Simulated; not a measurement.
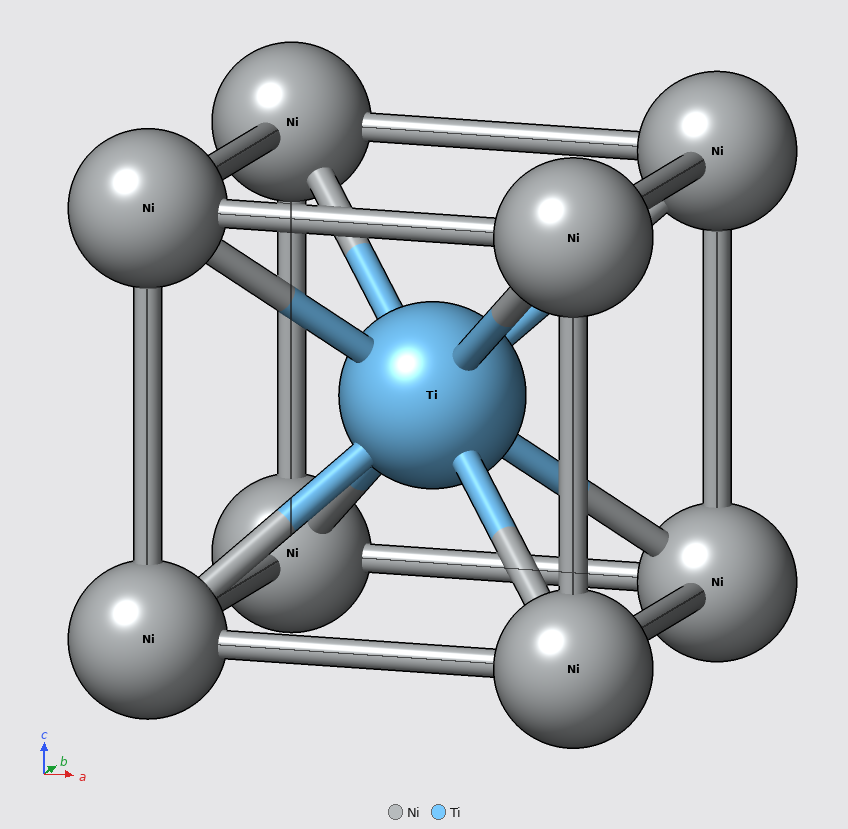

The crystal in a ball-and-stick representation, seen slightly off an axis. Thin lines show the unit cell, with boundary atoms drawn in all their periodic places. Cell: a = 3.03 Å, b = 3.03 Å, c = 2.97 Å, α = 90.00°, β = 90.00°, γ = 90.00°.

It goes back to a structure listed in the Materials Project. Earlier steps of the study may have refined or changed the cell and positions. The program was used for an electronic-structure calculation on it.

**State composition, symmetry and coordination.**

It has the composition TiNi. Strictly the space group is P4/mmm (No. 123, within 0.01 Å). It is a distorted form of a primitive cubic structure, space group Pm-3m (No. 221) within 0.25 Å: caesium chloride (CsCl, B2) type. Atoms per cell: 2 (1 Ti, 1 Ni).

Level of theory and settings: DFT LDA, scalar-relativistic, plane waves, PAW, 420 eV cutoff, k-points on a 16×16×12 grid, Gaussian smearing of 0.1 eV, no spin polarisation (a spin-restricted run, not always the ground state).

**Does it come out as a metal, or with a gap?**

No gap: in this calculation bands cross the Fermi level.

**What net charge does each kind of atom have (Bader)?**

Ti +1.13 e; Ni -1.13 e.

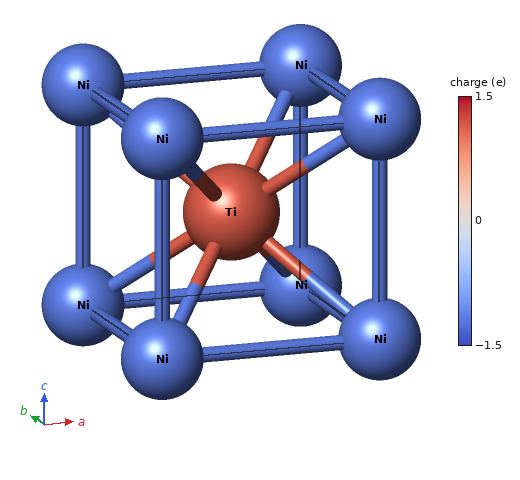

The atoms coloured by those charges. The run's cell of 2 atoms is drawn, so axes and origin can differ from the first picture.

**Is this the optimised geometry for these settings?**

No. All forces vanish to within 0.01 eV/Å. The pressure is -12.0 GPa, so the cell would contract.

The LDA single point behind this (2 atoms in its input) took 23 s on one thread (processor not recorded). Launch command: `dft run input.yaml --threads 1 --pin off --max-ram 2560MiB --backend cpu --events-out ev --progress --plain --runs-dir out`. The program was a development build.
